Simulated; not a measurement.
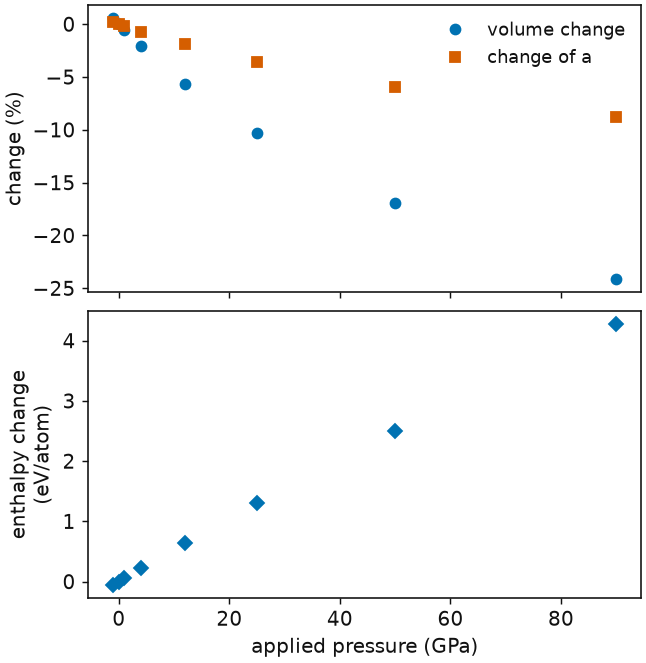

Volume change, change of a and enthalpy change against applied pressure for BeNi, space group Pm-3m (No. 221).

The change of b equals the change of a; the change of c equals the change of a.

The volume change falls from 0.55 % at applied pressure −1 GPa to −24.11 % at 90 GPa. The change of a falls from 0.18 % at applied pressure −1 GPa to −8.79 % at 90 GPa. The enthalpy change rises from −0.06 eV/atom at applied pressure −1 GPa to 4.27 eV/atom at 90 GPa. The solid is metallic at every point.

Calculation: volume, enthalpy and cell of a crystal along a series of hydrostatic pressures at zero temperature, keeping its symmetry; changes are against the given cell; the k mesh follows the cell and the gap; plane waves with PAW datasets, Γ-centred k mesh; energies extrapolated to zero smearing. Level: PBE, no spin polarisation.

```
                        setting     value
                    wave cutoff    420 eV
                    occupations  Gaussian
        k mesh at zero pressure  16×16×16
smearing width at zero pressure    0.1 eV
```

Cell as given: a = 2.611 Å, b = 2.611 Å, c = 2.611 Å, α = 90.00°, β = 90.00°, γ = 90.00°; 2 atoms.

Note: far from the equilibrium volume; no spin polarisation, a magnetic state may lie lower.

Time and hardware: 8 timed runs behind this (inputs of 2 atoms) took 7 to 16 s of wall time each (median 13 s), on 1 to 2 threads of Arm Neoverse V1 (where recorded). Of these: PBE cell relaxation, 8.3 s on 2 threads. Some hosts were shared, so the times are rough. The program was a development build.
